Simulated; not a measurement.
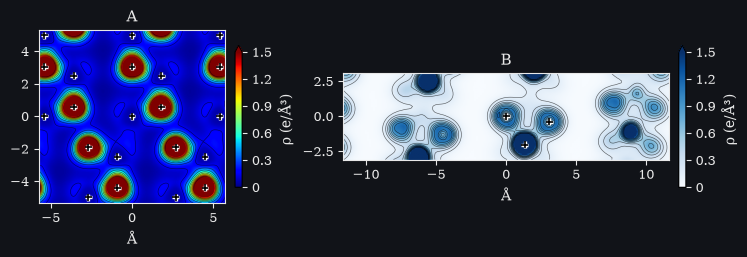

The valence pseudo-density of 2 systems, each on a plane through atoms (crosses mark nuclei in the plane).

All numbers below come from an electronic-structure code, DFT PBE, scalar-relativistic, plane waves, PAW.

System 1: MoS$_{2}$, the (111) plane of the conventional cell. Space group R3m; a cell that goes back to a database of computed crystals (as listed there, or changed since), not necessarily the ambient phase; computed without spin polarisation.

```cif
data_structure
_symmetry_space_group_name_H-M 'P 1'
_symmetry_Int_Tables_number 1
_cell_length_a 3.1852
_cell_length_b 3.1852
_cell_length_c 22.3150
_cell_angle_alpha 90.000
_cell_angle_beta 90.000
_cell_angle_gamma 120.000
_cell_volume 196.06
loop_
_atom_site_label
_atom_site_type_symbol
_atom_site_fract_x
_atom_site_fract_y
_atom_site_fract_z
_atom_site_occupancy
Mo1 Mo 0.66667 0.33333 0.33311 1
Mo2 Mo 0.33333 0.66667 0.66644 1
Mo3 Mo 0.00000 0.00000 0.99978 1
S1 S 0.33333 0.66667 0.06980 1
S2 S 0.00000 0.00000 0.40313 1
S3 S 0.66667 0.33333 0.73647 1
S4 S 0.00000 0.00000 0.26309 1
S5 S 0.66667 0.33333 0.59642 1
S6 S 0.33333 0.66667 0.92976 1
```

System 2: AlN, the (010) plane of the conventional cell. Space group Cm; not relaxed (largest force 1.5 eV/Å); computed pressure about 3 GPa in this cell.

```
Al N
1.0
     0.00000    5.38841    0.00000
     3.11100    0.00000    0.00000
     0.00000   -2.69421   -9.95600
Al N
8 8
Direct
  0.38146 0.50000 0.09625
  0.88146 0.00000 0.09625
  0.63146 0.50000 0.59625
  0.13146 0.00000 0.59625
  0.08979 0.50000 0.84625
  0.58979 0.00000 0.84625
  0.83979 0.50000 0.34625
  0.33979 0.00000 0.34625
  0.78521 0.50000 0.90375
  0.28521 0.00000 0.90375
  0.53521 0.50000 0.40375
  0.03521 0.00000 0.40375
  0.99354 0.50000 0.65375
  0.49354 0.00000 0.65375
  0.74354 0.50000 0.15375
  0.24354 0.00000 0.15375
```

Question: Which map belongs to which system?

Answer: Panel A is system 2, AlN: the plane holds Al and N. Al–N (1.89 Å): the density is about 0.69 e/Å³ at the midpoint. Panel B is system 1, MoS$_{2}$: the plane holds Mo and S. Mo–S (2.41 Å): ρ at the midpoint is about 0.6 e/Å³.

Wall time of the runs: PBE single point (8 atoms), 3.5 s on 2 threads of AMD EPYC 9R45 (Zen 5); PBE cell relaxation (3 atoms), 4.6 min on one thread of Intel Xeon Platinum 8488C (Sapphire Rapids). Launch command of the longer: `dft run input.yaml --threads 1 --pin off --max-ram 2560MiB --backend cpu --events-out ev --progress --plain --runs-dir out`. This isn't a like-for-like benchmark. The hosts were shared with other jobs. The program was a development build.
